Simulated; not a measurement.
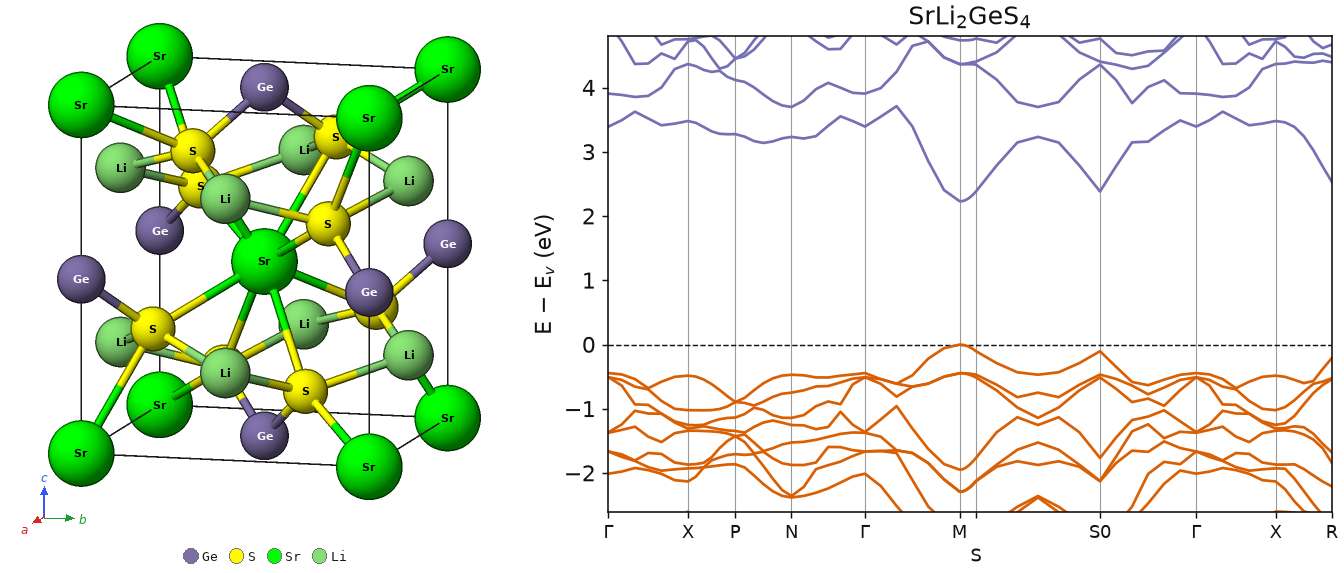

Band structure, beside the structure. Energies are counted from the top of the valence band. The path runs straight from each named point to the next. The path has few k points, so lines between them are rough.

System: SrLi2GeS4, space group I-42m, 8 atoms in the cell, a database entry, rescaled; a = 6.01 Å, b = 6.01 Å, c = 6.01 Å, α = 114.36°, β = 114.36°, γ = 100.09°.

DFT with PBE, PAW plane waves, no spin polarisation, 6×6×6 k mesh.

Read off the fundamental gap and say whether it is direct.

The material is gapped. The gap along this path is 2.23 eV and direct: both edges lie at M.

How many bands meet at the valence-band top?

The top valence level at M is a single band, not degenerate (spin aside).

What are the direct gaps at P, N and X?

The direct gaps are 4.17 eV at P, 3.70 eV at N and 3.96 eV at X.

The atoms aren't at rest in this cell (largest force 0.5 eV/Å), so the relaxed material can differ.

Cost: the run behind this (8 atoms in its input) needed 90 s on one thread (processor not recorded). The program was a development build.
